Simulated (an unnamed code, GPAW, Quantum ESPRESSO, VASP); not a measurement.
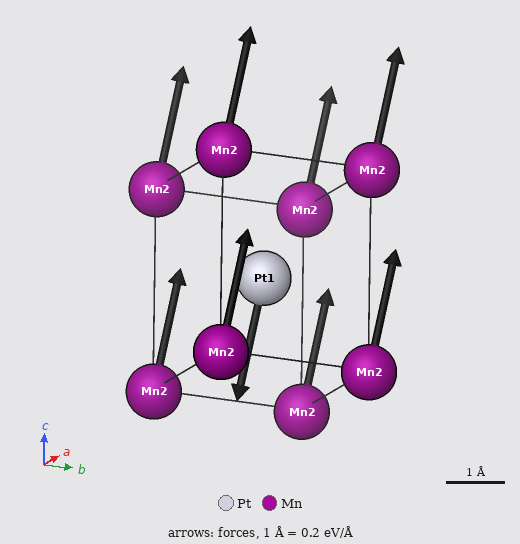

MnPt (2 atoms) with its atoms moved off their places at random, by some hundredths of an ångström. The arrows are the forces from unnamed-code LAPW (all-electron). The parent cell is a structure as deposited in the Crystallography Open Database.

```
Pt Mn
1.0
     2.83000    0.00000    0.00000
     0.00000    2.83000    0.00000
     0.00000    0.00000    3.66000
Pt Mn
1 1
Direct
  0.51022 0.50719 0.50277
  0.00312 0.00425 0.99093
```

The same cell was run in four programs or potential sets. Alike in all runs: functional PBE; k mesh 9 × 9 × 7 on the run's cell of 2 atoms; occupations fermi-dirac, width 0.05 eV; collinear spin, ferromagnetic start; no spin-orbit coupling. The table gives the Cartesian components of the force on Pt1; with the net force removed, that on Mn2 is equal and opposite.

| program | Fx on Pt1 (eV/Å) | Fy on Pt1 (eV/Å) | Fz on Pt1 (eV/Å) |
| --- | --- | --- | --- |
| unnamed-code LAPW (all-electron) | -0.088 | -0.037 | -0.337 |
| Quantum ESPRESSO (SSSP 1.3 efficiency) | -0.088 | -0.037 | -0.337 |
| GPAW (PAW data 1.2.1) | -0.090 | -0.037 | -0.348 |
| VASP (PBE potentials, release 64 Pt, Mn_pv) | ? | ? | ? |

Estimate the row of VASP (PBE potentials, release 64 Pt, Mn_pv).

(-0.088, -0.036, -0.337) eV/Å on Pt1. The medians of the other rows are -0.088, -0.037, -0.337 eV/Å.

How well do the programs agree?

The size of the force spans 0.350 to 0.362 eV/Å. Against the median force vectors, the rows deviate by 0.001 eV/Å rms or less as a rule, and GPAW (PAW data 1.2.1) most, by 0.012 eV/Å. With one functional throughout, the spread comes from potentials, basis sets and numerical settings, or from slightly different magnetic solutions. Deviations count direction as well as size.

Caveat: a cell with one magnetic atom can't hold antiferromagnetic order, which such compounds often take.

Cost of the runs:

|  | unnamed code | Quantum ESPRESSO | GPAW | VASP |
| --- | --- | --- | --- | --- |
| wall time | 7.3 min | – | – | – |
| run on | 2 threads | 2 cores (one MPI rank each) | 1 thread | 1 core |
| processor | Intel Xeon at 2.5 GHz (Skylake/Cascade Lake) | Arm Neoverse V1 | Arm Neoverse V1 | Intel Xeon Platinum 8375C (Ice Lake) |
| launch command | `dft run input.yaml --threads 2 --pin off --max-ram 6144MiB --backend cpu --events-out ev --progress --plain --runs-dir out` | `OMP_NUM_THREADS=1 mpirun -n 2 pw.x -nk 2 -in pw.in > pw.out` | `OMP_NUM_THREADS=1 python run.py` | `mpirun -np 1 vasp_std > vasp.out` |

Each time is that of a single run on a host shared with other jobs, which can slow it. A run may also have computed things that aren't shown. The unnamed code was a development build. The version of Quantum ESPRESSO was 7.5.
